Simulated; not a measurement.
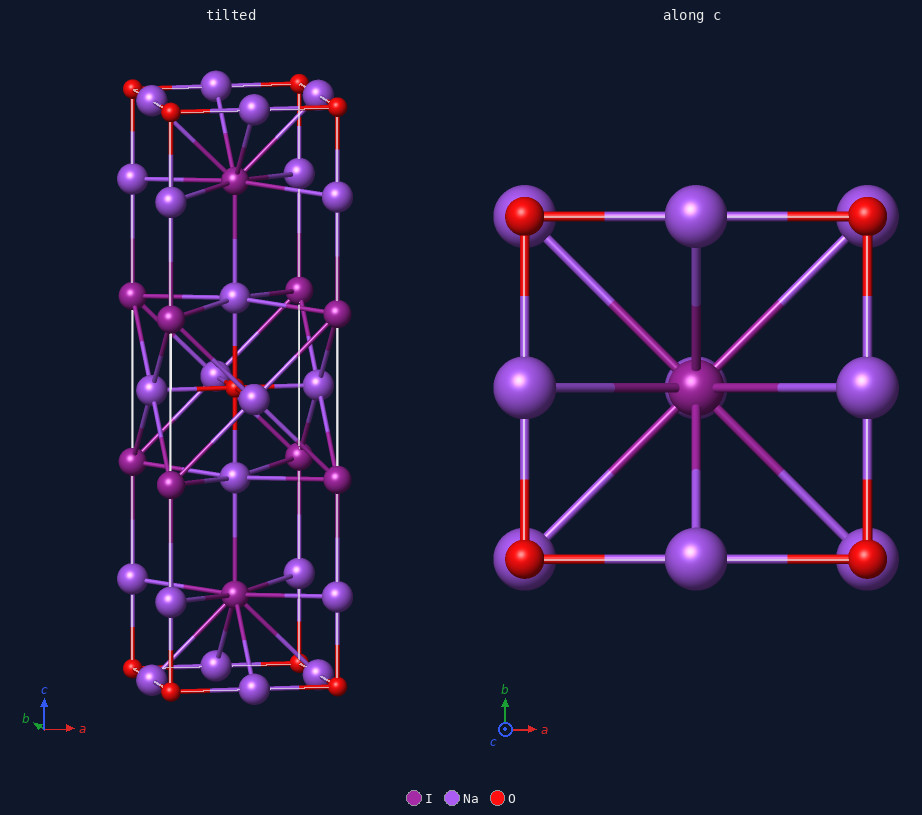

Ball-and-stick representation of a periodic structure, projected slightly off an axis and along the c axis. Thin lines show the conventional unit cell, with boundary atoms drawn in all their periodic places. Cell: a = 4.63 Å, b = 4.63 Å, c = 15.86 Å, α = 90.00°, β = 90.00°, γ = 90.00°.

Shown is a structure as deposited in the Crystallography Open Database, scaled to 97.1 % of the listed volume, as it stood before any relaxation. A calculation with the program used it as input.

Q: Give a description of the structure.

A: Composition: Na4I2O. The structure has I4/mmm (No. 139) symmetry and a body-centred tetragonal lattice. In the cell are 8 Na, 4 I, 2 O, which makes 2 formula units. Each I atom has nine Na at about 3.2 to 3.3 Å around it. O is linked to six Na in a distorted octahedral arrangement at about 2.3 to 2.5 Å. Na takes two kinds of site: 4e with five I and one O in a distorted octahedral arrangement (about 3.2 to 3.3 Å to I, 2.5 Å to O); 4c with four I and two O in a distorted octahedral arrangement (about 3.2 Å to I, 2.3 Å to O). The bonds build a three-dimensional framework.

Method used: DFT, PAW plane waves, PBE. It ran with an energy cutoff of 420 eV, k-points about 0.24 Å⁻¹ apart, cold smearing of 0.16 eV, no spin polarisation.

Q: Is the electronic structure metallic or gapped?

A: A semiconductor at this level, with a gap of 1.99 eV on the k-mesh.

Q: How are the electrons shared out in a Bader analysis?

A: Na +0.83 e; I -0.88 e; O -1.56 e.

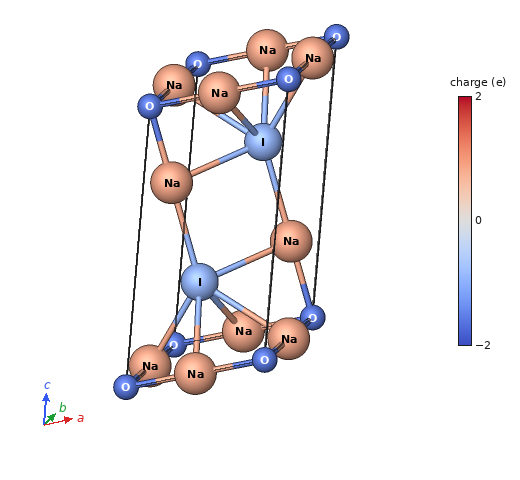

The atoms coloured by those charges. The run's cell of 7 atoms is drawn, so axes and origin can differ from the first picture.

Q: Are forces and stress small enough to call this relaxed?

A: No. The largest force is 0.46 eV/Å. The pressure is 1.0 GPa, so the cell would expand.

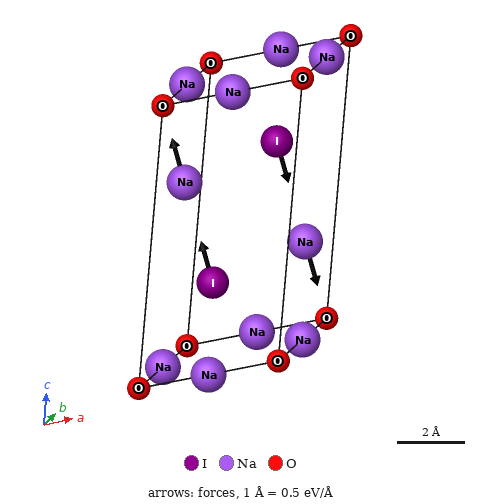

The forces as arrows. The run's cell of 7 atoms is drawn, so axes and origin can differ from the first picture.

The run behind this (7 atoms in its input) needed 71 s (wall time) on one thread (processor not recorded). The program was a development build.
